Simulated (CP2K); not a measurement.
**A series of single points on AlRh**

System: AlRh (Pm-3m, 2 atoms in the cell).
Method: Kohn-Sham DFT of a periodic cell, r2SCAN, GTH-SCAN with UZH-TZVP basis, no spin polarisation (CP2K 2026.2).

The 6 runs differ only in the geometry, by an even scaling of the cell at fixed fractional positions. The structure derives from a Materials Project entry.

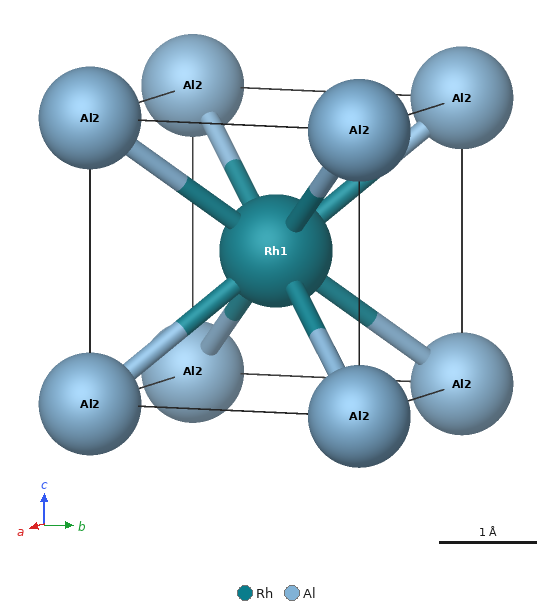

Figure 1. The structure of run 4 (ball-and-stick view of the cell of the calculation, seen slightly off an axis; atoms are numbered from 1 in the order of the input).

**Input of run 4**
```
&GLOBAL
  PROJECT alrh_eos
  RUN_TYPE ENERGY_FORCE
  PRINT_LEVEL LOW
&END GLOBAL
&FORCE_EVAL
  METHOD QS
  STRESS_TENSOR ANALYTICAL
  &DFT
    BASIS_SET_FILE_NAME BASIS_MOLOPT_UZH
    POTENTIAL_FILE_NAME POTENTIAL_UZH
    WFN_RESTART_FILE_NAME previous-RESTART.kp
    &MGRID
      CUTOFF 675
      REL_CUTOFF 60
      NGRIDS 4
    &END MGRID
    &QS
      METHOD GPW
      EPS_DEFAULT 1.0E-9
    &END QS
    &KPOINTS
      SCHEME MONKHORST-PACK 9 9 9
      GAMMA_CENTERED T
      SYMMETRY T
      SYMMETRY_BACKEND SPGLIB
    &END KPOINTS
    &SCF
      SCF_GUESS RESTART
      EPS_SCF 1.0E-6
      MAX_SCF 100
      ADDED_MOS 13
      CHOLESKY OFF
      EPS_EIGVAL 1.0E-7
      &DIAGONALIZATION ON
        ALGORITHM STANDARD
      &END DIAGONALIZATION
      &MIXING ON
        METHOD BROYDEN_MIXING
        ALPHA 0.4
        BETA 1.5
        NBUFFER 8
      &END MIXING
      &SMEAR ON
        METHOD FERMI_DIRAC
        ELECTRONIC_TEMPERATURE 580.23
      &END SMEAR
    &END SCF
    &XC
      &XC_FUNCTIONAL
        &MGGA_X_R2SCAN
        &END MGGA_X_R2SCAN
        &MGGA_C_R2SCAN
        &END MGGA_C_R2SCAN
      &END XC_FUNCTIONAL
    &END XC
    &PRINT
      &KPOINTS ON
      &END KPOINTS
      &MULLIKEN ON
      &END MULLIKEN
      &MO ON
        ENERGIES T
        OCCUPATION_NUMBERS T
        &EACH
          QS_SCF 0
        &END EACH
        ADD_LAST NUMERIC
      &END MO
    &END PRINT
  &END DFT
  &SUBSYS
    &CELL
      A 2.9970404120 0.0000000000 0.0000000000
      B 0.0000000000 2.9970404120 0.0000000000
      C 0.0000000000 0.0000000000 2.9970404120
      PERIODIC XYZ
    &END CELL
    &COORD
      SCALED
      Rh  0.5000000000 0.5000000000 0.5000000000
      Al  0.0000000000 0.0000000000 0.0000000000
    &END COORD
    &KIND Rh
      BASIS_SET TZVP-MOLOPT-SCAN-GTH-q17
      POTENTIAL GTH-SCAN-q17
    &END KIND
    &KIND Al
      BASIS_SET TZVP-MOLOPT-SCAN-GTH-q3
      POTENTIAL GTH-SCAN-q3
    &END KIND
    &PRINT
      &ATOMIC_COORDINATES ON
      &END ATOMIC_COORDINATES
      &CELL ON
      &END CELL
    &END PRINT
  &END SUBSYS
  &PRINT
    &FORCES ON
    &END FORCES
    &STRESS_TENSOR ON
    &END STRESS_TENSOR
  &END PRINT
&END FORCE_EVAL
```

Command:
```bash
OMP_NUM_THREADS=1 cp2k.psmp -i alrh_eos.inp -o alrh_eos.out
```

Run 5 differs from it as follows:
```diff
-      A 2.9970404120 0.0000000000 0.0000000000
-      B 0.0000000000 2.9970404120 0.0000000000
-      C 0.0000000000 0.0000000000 2.9970404120
+      A 3.0165022587 0.0000000000 0.0000000000
+      B 0.0000000000 3.0165022587 0.0000000000
+      C 0.0000000000 0.0000000000 3.0165022587
```

**Results, with one run withheld**

```csv
run,volume per atom (Å³),"free energy per atom, from the lowest run given (meV)",pressure (GPa)
1,12.404,71.51,22.02
2,12.668,40.34,15.93
3,12.932,18.40,10.42
4,13.460,0.00,1.08
5,13.724,?,?
6,13.988,9.31,−6.46
```

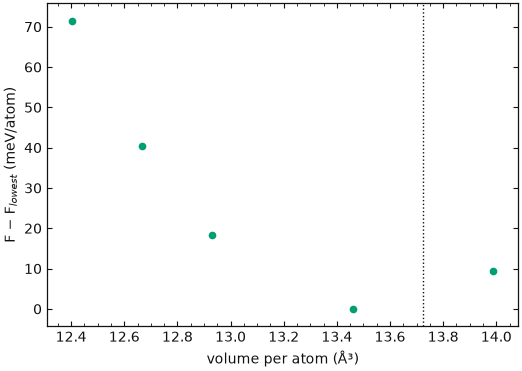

Figure 2. Free energy per atom of the runs given; the dotted line marks run 5.

Fit the runs given and predict run 5.

A cubic polynomial in V^(−2/3) (the Birch–Murnaghan form), fitted to the 5 runs given, misses them by at most 0.10 meV per atom. With x = V^(−2/3) − 0.18022 Å⁻², it reads F = 10.591 + 5314.1 x + 6.528e+05 x² + 7.4885e+05 x³ (meV per atom). At run 5 it gives 1.51 meV per atom, and the run itself gives 1.55. The slope of the fit gives a pressure −dF/dV of −2.91 GPa there, and the run prints −2.90 GPa. The fit has its minimum at 13.530 Å³ per atom, where V d²F/dV² gives 210 GPa: the bulk modulus at this level, since symmetry fixes the shape and the positions.

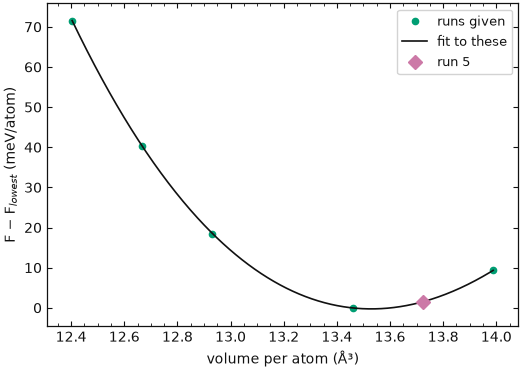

Figure 3. The fit and the withheld run.

**Some lines of the output (run 5)**
```
[...]
 CELL| Volume [angstrom^3]:                                            27.448016
 CELL_REF| Volume [angstrom^3]:                                        27.448016
                        Smear method:                                FERMI_DIRAC
  Step     Update method      Time    Convergence         Total energy    Change
  Fermi energy:                                                 0.49267284033766
  Total energy:                                              -109.72260470242004
  Total energy (extrapolated to T->0):                       -109.72255733094026
 MO| E(Fermi):            0.492673 a.u.         13.406310 eV
 MO| Band gap:            0.091698 a.u.          2.495238 eV
 MO| Band gap:            0.084590 a.u.          2.301811 eV
 MO| Band gap:            0.104550 a.u.          2.844956 eV
 MO| Band gap:            0.102903 a.u.          2.800127 eV
 MO| Band gap:            0.095486 a.u.          2.598298 eV
 MO| Band gap:            0.089298 a.u.          2.429914 eV
```

Run times: 6 timed runs behind this (r2SCAN single point; inputs of 2 atoms) needed 3.5 to 4.2 min of wall time each (median 3.9 min), on one thread of Intel Xeon Platinum 8259CL (Skylake/Cascade Lake). The hosts were shared with other jobs, which can slow a run.
